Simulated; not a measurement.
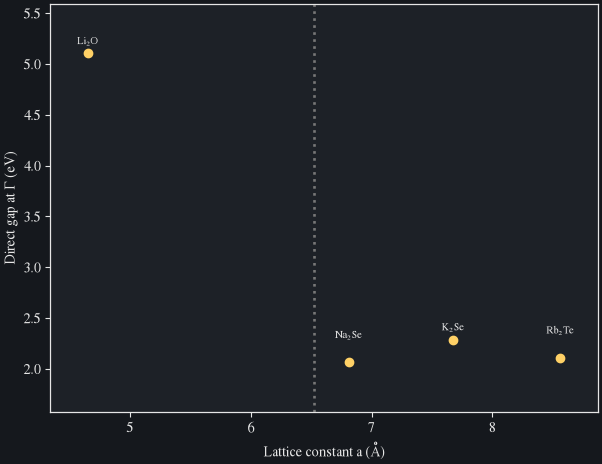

Direct gap at Γ, for five antifluorite-type crystals against the lattice constant, each in its database cell. All by the program with PBE, without spin-orbit coupling, no moments; potentials: built-in PAW (Li2O, K2Se and Rb2Te); built-in PAW set (Na2S and Na2Se).

| compound | a (Å) | k mesh | Γ (eV) | smallest gap found (eV) |
| --- | --- | --- | --- | --- |
| Li2O | 4.654 | 10×10×10 | 5.11 | 4.95 |
| Na2Se | 6.809 | 6×6×6 | 2.06 | 2.06 |
| K2Se | 7.676 | 6×6×6 | 2.29 | 2.15 |
| Rb2Te | 8.562 | 6×6×6 | 2.11 | 1.91 |

**Na2S (a = 6.526 Å, dotted line) is left out. Estimate its value at Γ.**

A straight line through the other values at Γ gives 3.21 eV. The run gives 2.51 eV at Γ, so the line misses by 0.70 eV: a straight line in the lattice constant doesn't capture this level.

**Does the value at Γ follow the lattice constant?**

Loosely: it tends to fall by about 0.8 eV per Å (correlation −0.87). That rests on Li2O alone: without it the correlation is −0.48. More than one element changes from compound to compound, so size isn't the only cause. The lowest value is 2.06 eV (Na2Se) and the highest 5.11 eV (Li2O).

LDA, GGA and most meta-GGA functionals understate gaps. Spin-orbit coupling is left out, which matters for Te and Se. Li2O and Rb2Te: the cell comes from a database of computed structures, and whether it is the stable form of this composition wasn't checked. The cells aren't all at rest for this functional, so they lie at different pressures. In Li2O, K2Se and Rb2Te the smallest gap is indirect or lies off these points.

Cost: 5 timed runs behind this (inputs of 3 atoms) took 0.94 s to 16 min of wall time each (median 1.9 s), on 1 to 2 threads of various Arm Neoverse and Intel Xeon processors (where recorded). Some hosts were shared, so the times are rough. The program was a development build.
